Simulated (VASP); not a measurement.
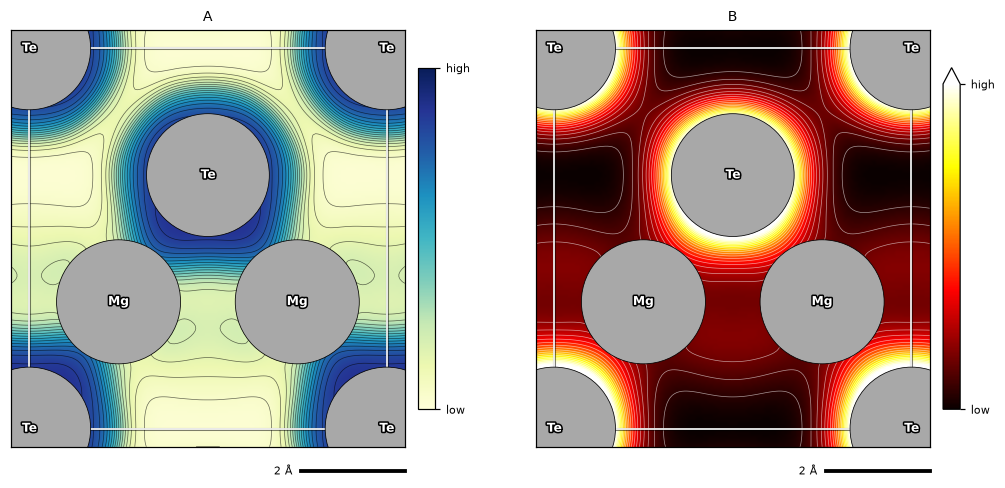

MgTe: 2 fields on the (110) plane of the conventional cell, with unlabelled colour scales. Grey discs cover the atomic cores.

Space group P6₃/mmc; a structure from a database of computed crystals, not necessarily the ambient phase.

These are results of VASP, Kohn-Sham DFT of a periodic cell, PBEsol, VASP PAW PBE potentials, recommended, not measurements.

### The panels show electron localisation function and valence pseudo-density in some order. Assign them.

Panel A: electron localisation function. Panel B: valence pseudo-density. From the grid: Mg–Te (2.98 Å): the density is about 0.22 e/Å³ at the midpoint; the ELF is about 0.85 at the midpoint.

The PBEsol single point behind this (4 atoms in its input) took 40 s of wall time on one MPI rank of Intel Xeon Platinum 8488C (Sapphire Rapids). The command was `mpirun -np 1 vasp_std > vasp.out`. The host was shared with other jobs.
